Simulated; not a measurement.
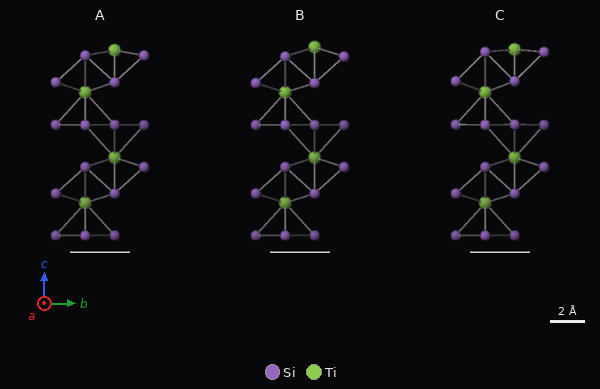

3 geometries from one constrained relaxation of a slab of composition TiSi2 (cut from the Cmcm phase), in shuffled order. Style: ball-and-stick. Shown: the cell of the calculation, outlined in the plane, without the vacuum, along the a axis.

Case: clean slab, lower half held. The slab is the (0 1 0) face of TiSi2. 6 atoms are held fixed.

All numbers below come from DFT PBEsol, scalar-relativistic, plane waves, PAW. (plane-wave cutoff 420 eV; k-point mesh 8 × 8 × 1; occupations gaussian; smearing width 0.1 eV; no spin polarisation; dipole correction; atoms relaxed in a fixed cell; force threshold 0.03 eV/Å; at most 70 steps)

Put them in the order of the run, from the start to the converged end.

B, A, C. They are steps 0, 1, 4, at +0.211 eV per cell of the calculation, +57.3 meV per cell of the calculation relative to the last. The energy falls by 0.211 eV per cell of the calculation in 4 geometry steps. Largest force component left free by the constraints: 1.2 eV/Å at the start, 0.017 eV/Å at the end. The atom that moves furthest is a Si atom (0.28 Å along the normal (+c)). Largest moves by element: Si 0.28 Å, Ti 0.14 Å. The cell stays as it was. Some distances before and after: Si–Ti 2.792 → 3.008 Å, Si–Ti 2.792 → 2.599 Å, Ti–Ti 3.263 → 3.140 Å, Si–Si 2.393 → 2.506 Å. Bond angles that change, for instance: Si–Ti–Si 154.4° → 173.2°, Si–Ti–Si 105.1° → 115.6°, Si–Ti–Si 78.1° → 85.2°.

Time and hardware: a run of the PBEsol relaxation behind this (12 atoms in its input) took 4.1 min (wall time) on one thread of Intel Xeon Platinum 8375C (Ice Lake), with a peak memory of 0.75 GiB. The command was `dft run input.yaml --threads 1 --pin off --max-ram 2560MiB --backend cpu --events-out ev --progress --plain --runs-dir out`. The host was shared, so the time is rough. The program was a development build.
